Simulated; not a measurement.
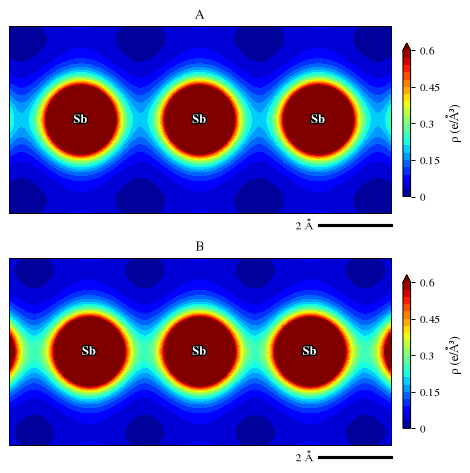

Sb. The valence charge density (pseudo) of two cells that differ in size and shape, on the (101) plane of each (indices in the axes of the calculation cell), at one length scale and on one colour scale; one has 31.5 and the other 33.9 Å³ an atom.

Space group P4/mmm; computed without spin polarisation.

Theory: DFT PBEsol, scalar-relativistic, plane waves, PAW.

The density is the valence pseudo-density of a PAW calculation; it isn't the true density close to the nuclei.

The larger cell:

```
CELL_PARAMETERS angstrom
3.31800 0.00000 0.00000
0.00000 3.31800 0.00000
0.00000 0.00000 3.08100
ATOMIC_POSITIONS crystal
Sb 0.00000 0.00000 0.00000
```

The smaller cell: a = 3.081 Å, b = 3.081 Å, c = 3.318 Å, α = 90.00°, β = 90.00°, γ = 90.00°.

### Which panel shows the smaller cell, and what does the compression change?

Panel B is the smaller cell, by 7 % in volume. From the larger cell to the smaller, one Sb–Sb contact goes from 3.32 to 3.08 Å, and the density at its midpoint from 0.19 to 0.26 e/Å³; the pressure goes from −7 to −4.2 GPa.

Of two timed runs behind this (PBEsol single point), the shorter needed 11 s of wall time and the longer 12 s, on one thread of Arm Neoverse V1. Launch command: `dft run input.yaml --threads 1 --pin off --max-ram 2560MiB --backend cpu --events-out ev --progress --plain --runs-dir out`. The hosts were shared, so the times are rough. The program was a development build.
